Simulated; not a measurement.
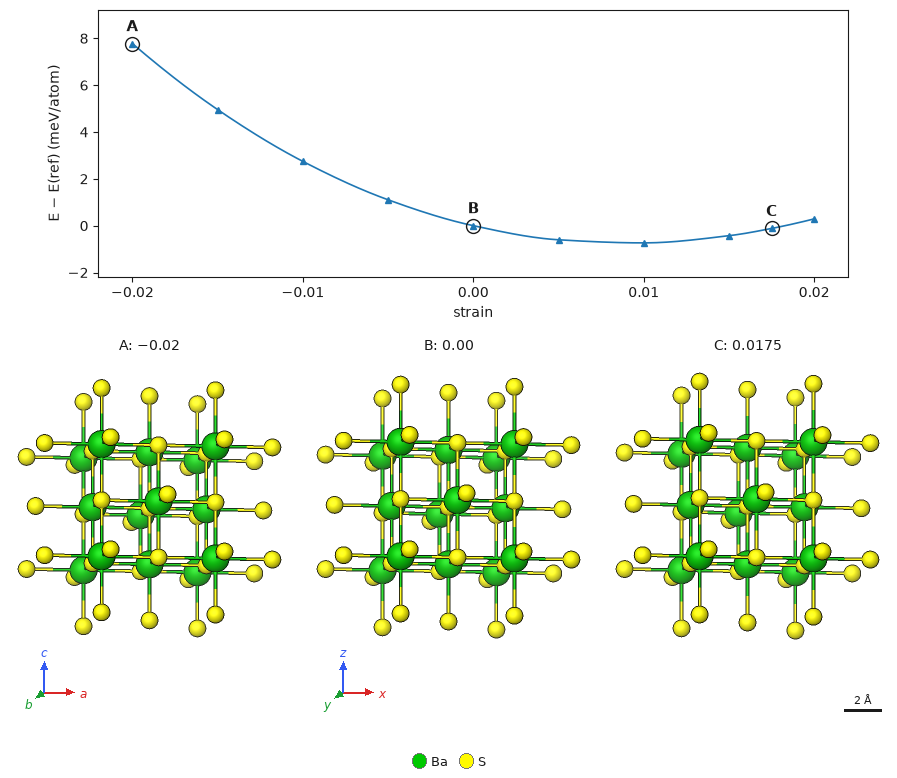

A scan of solid BaS (Fm-3m): the cell is strained along z alone, with the atoms kept at their fractional coordinates. x, y and z are the Cartesian axes of the input. The lettered frames are marked on the plot. A ball-and-stick model of the conventional cell (4 times the calculation's cell), seen along the b axis, with a slight tilt. Lengths and directions refer to the drawn axes.

Computed with DFT PBE, scalar-relativistic, plane waves, PAW. Settings: plane-wave cutoff 420 eV; k-point mesh 8 × 8 × 8; occupations gaussian; smearing width 0.05 eV; no spin polarisation. Energies (free energies at the smearing named) are counted from the cell as listed in its source, which wasn't relaxed.

Question: What does the scan show?

Answer: The lowest computed point lies at the strain 0.01 (−0.7 meV/atom). The end points stand at 7.8 meV/atom (−0.02) and 0.3 meV/atom (0.02). The unrelaxed reference is under a pressure of 0.8 GPa, which tilts the curve. The distortion takes the space group from Fm-3m to I4/mmm. At the strain −0.02 the cell of the drawing goes c 6.388 → 6.260 Å.

Time and hardware: 10 of the runs behind this (PBE single point; inputs of 2 atoms) took 0.82 to 2.2 s of wall time each (median 1.6 s), on one thread (processor not recorded). Launch command: `dft run input.yaml --threads 1 --pin off --max-ram 1228MiB --backend cpu --events-out ev --progress --plain --runs-dir out`. The program was a development build.
